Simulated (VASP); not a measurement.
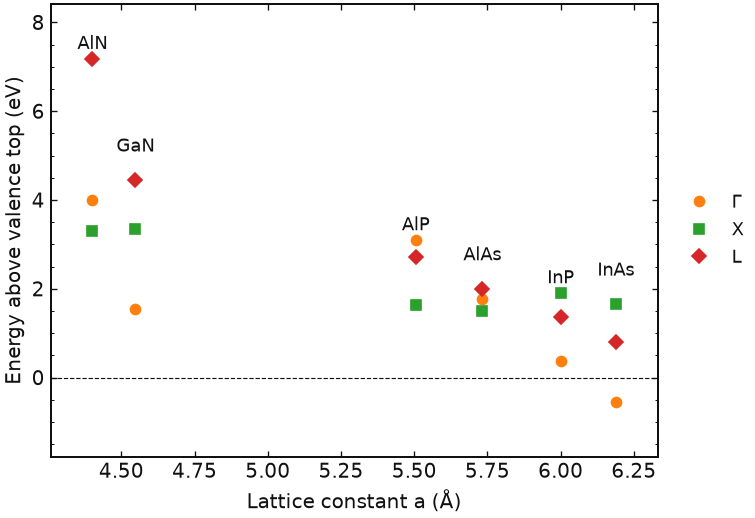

Lowest conduction level at each named k point, counted from the valence-band top at Γ, for six zincblende crystals against the lattice constant, each in the cell that this method relaxed. A negative value at Γ means that the s-like level, then filled, lies under the p-like triplet: the bands are inverted and there is no gap. All by VASP with PBE, without spin-orbit coupling, no moments; potentials: VASP PAW PBE potentials, release 64 (Al, N) (AlN); VASP PAW PBE potentials, release 64 (Ga_d, N) (GaN); VASP PAW PBE potentials, release 64 (Al, P) (AlP); VASP PAW PBE potentials, release 64 (Al, As) (AlAs); VASP PAW PBE potentials, release 64 (In, P) (InP); VASP PAW PBE potentials, release 64 (In_d, As) (InAs).

> Does the value at Γ follow the lattice constant?

Loosely: it tends to fall by about 1.6 eV per Å (correlation −0.72). More than one element changes from compound to compound, so size isn't the only cause. The lowest value is −0.55 eV (InAs) and the highest 4.00 eV (AlN).

> With the valence top at Γ, which of these have their lowest conduction level there too?

GaN and InP (direct among these points); AlN has it at X, AlP has it at X and AlAs has it at X. InAs is inverted, with no gap.

| compound | a (Å) | k mesh | Γ (eV) | X (eV) | L (eV) |
| --- | --- | --- | --- | --- | --- |
| AlN | 4.401 | 18×18×18 | 4.00 | 3.31 | 7.17 |
| GaN | 4.548 | 10×10×10 | 1.55 | 3.34 | 4.45 |
| AlP | 5.506 | 8×8×8 | 3.09 | 1.63 | 2.72 |
| AlAs | 5.733 | 10×10×10 | 1.76 | 1.50 | 2.00 |
| InP | 6.000 | 10×10×10 | 0.38 | 1.90 | 1.37 |
| InAs | 6.189 | 12×12×12 | −0.55 | 1.66 | 0.81 |

Spin-orbit coupling is left out, which matters for In and As. AlN, GaN, AlP, AlAs and InP: the relaxation stopped at its first step, so nothing moved. LDA, GGA and most meta-GGA functionals understate gaps. AlP, AlAs, InP and InAs: the cell was derived from a database entry in an earlier step, so it needn't be the measured one. The usual form of AlN is wurtzite. The cell was derived from a database entry in an earlier step, so it needn't be the measured one. The usual form of GaN is wurtzite. InP: the potentials hold the d shell of In in the core, which widens gaps. Measured InAs has a positive gap at its own volume; this functional understates it.

Cost: 6 timed runs behind this (PBE cell relaxation; inputs of 2 atoms) took 9.2 to 62 s of wall time each (median 13 s), on one MPI rank of various AMD EPYC and Intel Xeon processors. Launch command: `mpirun -np 1 vasp_std > vasp.out`. The hosts were shared with other jobs.
